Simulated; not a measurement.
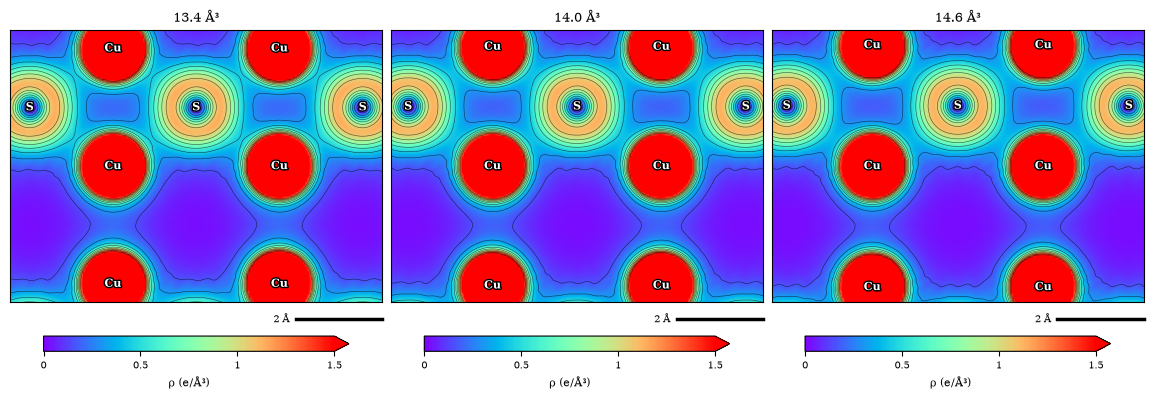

Cu$_{2}$S. The valence electron density of cells scaled evenly to different volumes (given per atom above each panel), on the (11̄0) plane of each (indices in the axes of the cell below), at one length scale and on one colour scale.

A structure from a database of computed crystals, not necessarily the ambient phase.

All numbers below come from an electronic-structure code, Kohn-Sham DFT of a periodic cell, PBE, built-in PAW.

In a PAW calculation such maps are meaningful between the atoms, not at the nuclei.

The largest cell:

```
Cu S
1.0
     0.00000    2.79487    2.79487
     2.79487    0.00000    2.79487
     2.79487    2.79487    0.00000
Cu S
2 1
Direct
  0.25000 0.25000 0.25000
  0.75000 0.75000 0.75000
  0.00000 0.00000 0.00000
```

| volume (Å³/atom) | Cu–S contact in the plane (Å) | ρ at its midpoint (e/Å³) | pressure (GPa) | 
| --- | --- | --- | --- |
| 13.41 | 2.355 | 0.464 | 8.8 | 
| 13.70 | 2.372 | ? | ? | 
| 13.98 | 2.388 | 0.436 | 3.5 | 
| 14.55 | 2.420 | 0.412 | −0.6 | 

Question: What values belong in the row with question marks?

Answer: Over the known rows ln ρ falls by 1.83 per Å of Cu–S distance (a least-squares line), which gives 0.450 e/Å³ at 2.372 Å; the calculation gives 0.450 e/Å³. For the pressure, a straight line in volume between the neighbouring rows gives 6.1 GPa; the calculation gives 6.0.

Timing: 4 timed runs behind this (PBE single point; inputs of 3 atoms) took 1.9 to 2.2 s of wall time each, on one thread of Intel Xeon at 2.3 GHz. Launch command: `dft run input.yaml --threads 1 --pin off --max-ram 3584MiB --backend cpu --events-out ev --progress --plain --runs-dir out`. The hosts were shared, so the times are rough. The program was a development build.
